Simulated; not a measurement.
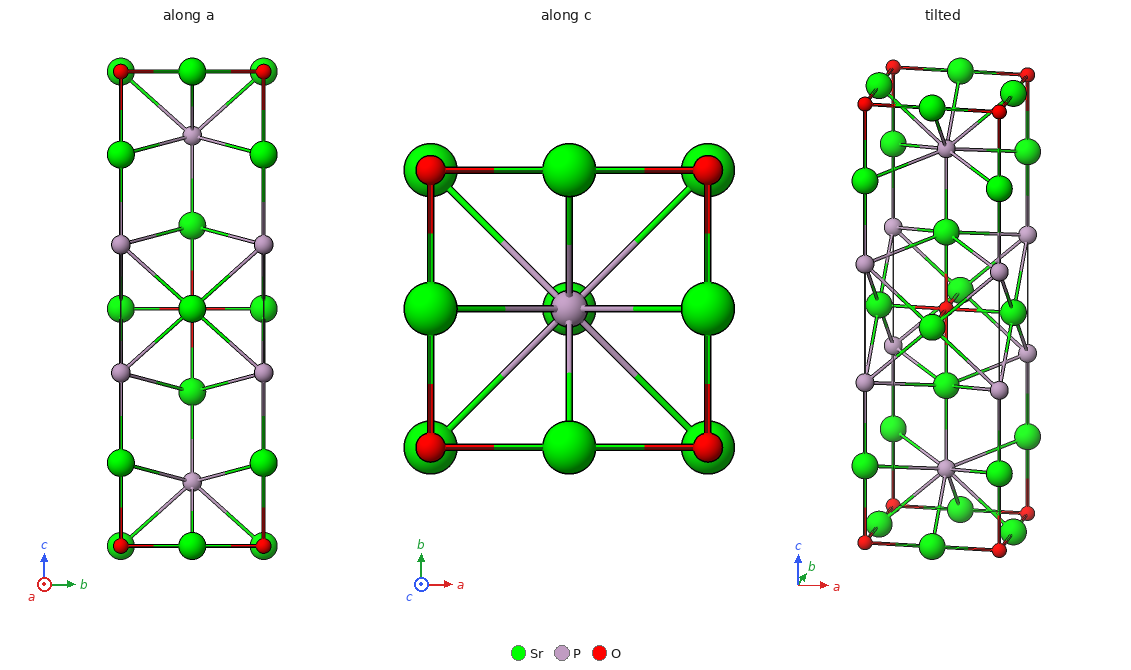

We look at a ball-and-stick model of the crystal along the a axis, along the c axis and slightly off an axis. Atoms at the boundary of the conventional unit cell (the box) are drawn once for each face, edge or corner they touch. Cell: a = 4.814 Å, b = 4.814 Å, c = 15.995 Å, α = 90.00°, β = 90.00°, γ = 90.00°.

Summary of the structure:

- It has the composition Sr$_{4}$P$_{2}$O.
- Space group I4/mmm (No. 139), lattice body-centred tetragonal.
- Content of the cell: 8 Sr, 4 P, 2 O (Z = 2).
- P bonds to nine Sr at about 3.0 to 3.5 Å. The neighbours of O are six Sr in a distorted octahedral arrangement at about 2.4 to 2.8 Å. Sr takes two kinds of site: 4e with five P and one O in a distorted octahedral arrangement (about 3.0 to 3.5 Å to P, 2.8 Å to O); 4c with four P and two O in a distorted octahedral arrangement (about 3.2 Å to P, 2.4 Å to O).
- The bonds build a three-dimensional framework.

The structure was taken from a structure listed in the Materials Project. Earlier steps of the study may have refined or changed the cell and positions. It went into a calculation with the program.

Time and hardware: a run of the PBE single point behind this (7 atoms in its input) needed 2 s of wall time on 4 threads of Intel Xeon 6975P-C (Granite Rapids), with a peak memory of 0.65 GiB. The host was shared with other jobs. The program was a development build.
